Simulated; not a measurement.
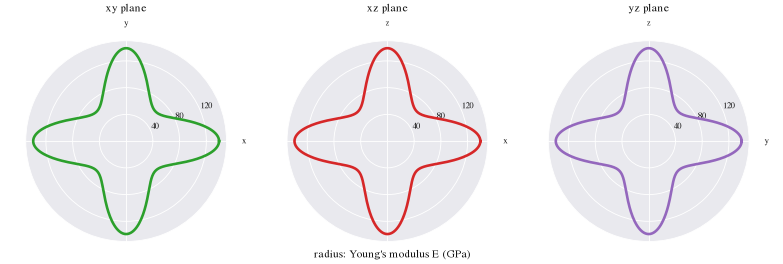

The plot gives the computed Young's modulus as a function of direction in the xy, xz and yz planes.

Computed with an electronic-structure code: plane-wave DFT, no spin polarisation; elastic constants in Voigt order on the axes of the given cell. Level: PBE.

**For which of these solids was it computed?**
A. GaP, F-43m (No. 216), 20.2 Å³/atom
B. SnS, Fm-3m (No. 225), 24.4 Å³/atom
C. CdTe, F-43m (No. 216), 32.9 Å³/atom

B, SnS: E along x, y, z: 139, 139, 139 GPa. The others give: GaP, E along x, y, z: 97, 97, 97 GPa; CdTe, E along x, y, z: 19, 19, 19 GPa.

For CdTe, limits of the calculation: cell stressed by over 3 GPa.

Cost: 3 timed runs behind this (PBE elastic-constant; inputs of 2 atoms) took 23 to 42 s of wall time each, on 2 threads of various Arm Neoverse and Intel Xeon processors. The hosts were shared, and the program was a development build.
